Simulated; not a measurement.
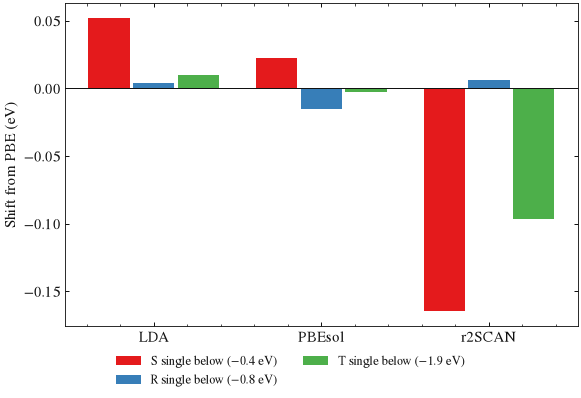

Levels near the Fermi level of GaAs, space group Imm2, 2 atoms in the primitive cell (a = 3.91 Å, b = 3.91 Å, c = 3.91 Å, α = 101.29°, β = 95.33°, γ = 135.34°), a metal, by four methods on one cell, as shifts from PBE. Each level is counted from the Fermi level of its run and named by k point, degeneracy (spin aside) and side; the legend gives its PBE energy. In reduced coordinates of the cell that was run, S is (0, 0, 0.5), R is (0.5, 0, 0) and T is (0, 0.5, 0).

**Which method departs most from PBE, and how?**

r2SCAN: it moves S single below by −0.17 eV, R single below by +0.01 eV and T single below by −0.10 eV. At these levels the other methods stay within 0.05 eV of PBE.

| method | S single below (eV) | R single below (eV) | T single below (eV) |
| --- | --- | --- | --- |
| LDA | −0.31 | −0.81 | −1.88 |
| PBE | −0.36 | −0.82 | −1.89 |
| PBEsol | −0.34 | −0.83 | −1.89 |
| r2SCAN | −0.52 | −0.81 | −1.98 |

Settings. LDA: all-electron LAPW, 10×10×10 k mesh, Fermi-Dirac smearing of 0.05 eV. PBE: all-electron LAPW, 10×10×10 k mesh, Fermi-Dirac smearing of 0.05 eV. PBEsol: all-electron LAPW, 10×10×10 k mesh, Fermi-Dirac smearing of 0.05 eV. r2SCAN: all-electron LAPW, 10×10×10 k mesh, Fermi-Dirac smearing of 0.05 eV. No run carries moments or holds spin-orbit coupling.

Spin-orbit coupling is left out, which matters for As. The k mesh is thin for a metal, so its Fermi level is uncertain. The usual form of GaAs is zincblende. The Fermi levels are those of this mesh and smearing.

Wall-clock times with 2 atoms in the input: PBE single point, 79 s; PBEsol single point, 1.9 min; LDA single point, 1.9 min; r2SCAN single point, 2.1 min. They ran on one thread of Arm Neoverse N1 or Arm Neoverse V1. Launch command: `dft run input.yaml --threads 1 --pin off --max-ram 3072MiB --backend cpu --events-out ev --progress --plain --runs-dir out`. Each time covers all that its run computed. The hosts were shared, and the program was a development build.
